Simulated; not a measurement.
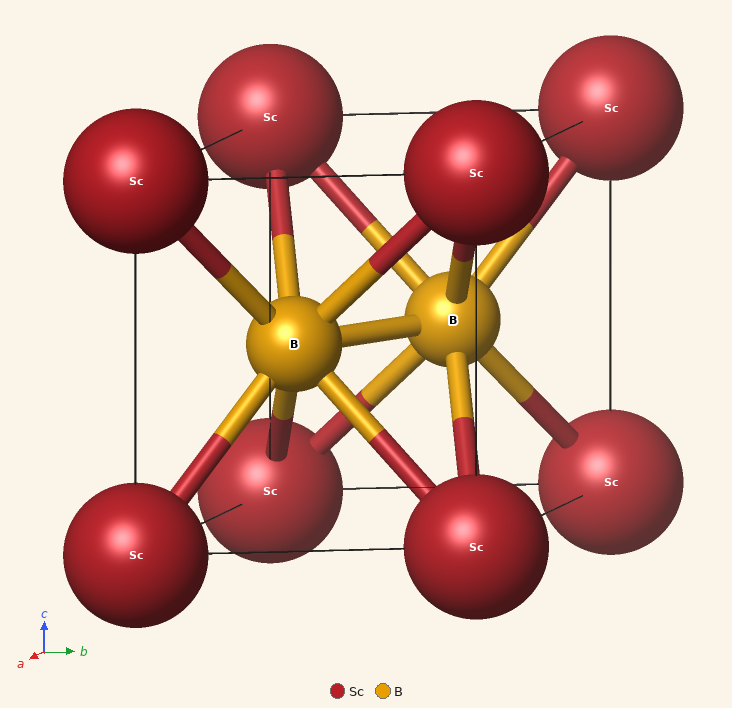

Drawn in the ball-and-stick manner and seen slightly off an axis. The parallelepiped is the conventional unit cell. Cell: a = 3.13 Å, b = 3.13 Å, c = 3.48 Å, α = 90.00°, β = 90.00°, γ = 120.00°.

Provenance: a structure as deposited in the Crystallography Open Database. Earlier steps of the study, as a rule a relaxation of our own, may have changed the cell and positions, so they can lie some per cent off the listed ones. It went into a calculation with the program.

> Give a description of the structure.

Chemical formula ScB₂. Space group P6/mmm (No. 191), lattice primitive hexagonal. The structure is of the kind named AlB₂ type. In the cell are 1 Sc, 2 B, which makes 1 formula unit. Each Sc atom is coordinated by twelve B at about 2.5 Å. B is linked to six Sc and three B (about 2.5 Å to Sc, 1.8 Å to B). The bonds build a three-dimensional framework.

All computed values are from the program, DFT PBEsol, scalar-relativistic, plane waves, PAW. Settings: plane waves to 420 eV, the zone sampled with 18×18×12 points, Gaussian smearing of 0.1 eV, no spin polarisation.

> What does the calculation say: metal or gapped?

No gap: in this calculation bands cross the Fermi level.

> What net charge does each kind of atom have (Bader)?

Sc +1.49 e; B -0.75 e.

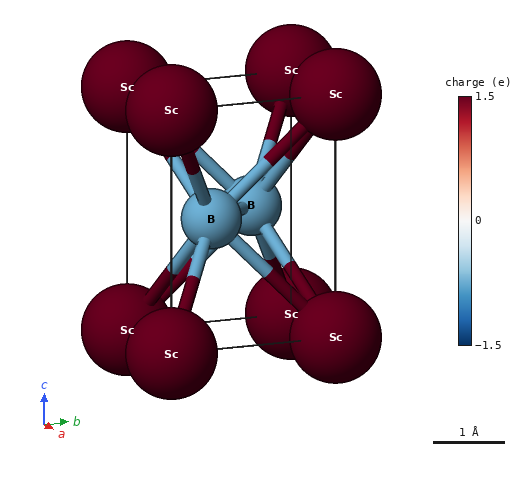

The atoms coloured by those charges. The run's cell of 3 atoms is drawn.

> Do the forces and the stress vanish for this geometry?

Yes. All forces vanish to within 0.01 eV/Å. The pressure is 0.0 GPa, close to zero.

Cost: a run of the PBEsol single point behind this (3 atoms in its input) took 75 s (wall time) on one thread of AMD EPYC 7571, with a peak memory of 0.53 GiB. The command was `dft run input.yaml --threads 1 --pin off --max-ram 2560MiB --backend cpu --events-out ev --progress --plain --runs-dir out`. The host was shared, and the program was a development build.
